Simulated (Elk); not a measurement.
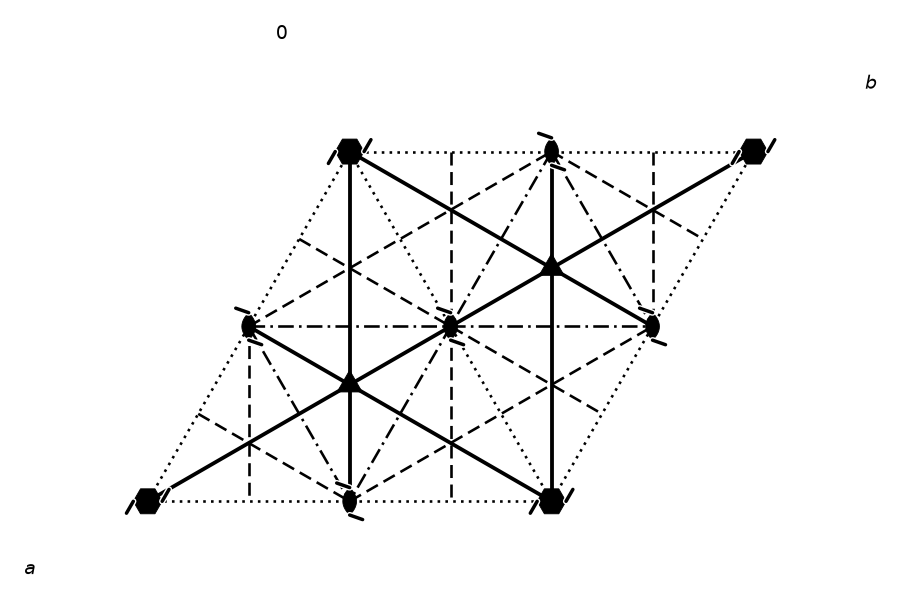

Symmetry elements of a space group, projected down c, computed from the operations of a computed or model structure of composition BeO.

Graphical symbols as in the International Tables (origin upper left, heights as fractions; handed screw axes are marked by their printed symbols).

**Which space group is it?**

No. 186, P6₃mc; primitive hexagonal, point group 6mm, 12 general positions a cell.

**List the elements shown.**

6₃ axes along c at (0, 0); 3 axes along c at (1/3, 2/3), (2/3, 1/3); 2₁ axes along c at (0, 1/2), (1/2, 0), (1/2, 1/2); mirror planes holding c and [1 2 0] or [2 1 0] or [−1 1 0]; in-plane glide planes holding c and [1 2 0] or [2 1 0] or [−1 1 0]; c glide planes normal to a*, at x = 0; n glide planes normal to a*, at x = 1/2; c glide planes normal to b*, at y = 0; n glide planes normal to b*, at y = 1/2; c glide planes holding c and [1 1 0]; diagonal glide planes holding c and [1 1 0]. Heights repeat every half period; positions are (a, b) fractions, modulo 1.

**Write the general positions (in any order).**

x, y, z
x−y, x, z+1/2
−y, x−y, z
−x, −y, z+1/2
−x+y, −x, z
y, −x+y, z+1/2
y, x, z+1/2
x, x−y, z
x−y, −y, z+1/2
−y, −x, z
−x, −x+y, z+1/2
−x+y, y, z

Timing: the calculation behind this (4 atoms in its input) needed 8.6 min of wall time on one thread of Intel Xeon Platinum 8488C (Sapphire Rapids). Command: `OMP_NUM_THREADS=1 elk`. The host was shared with other jobs.
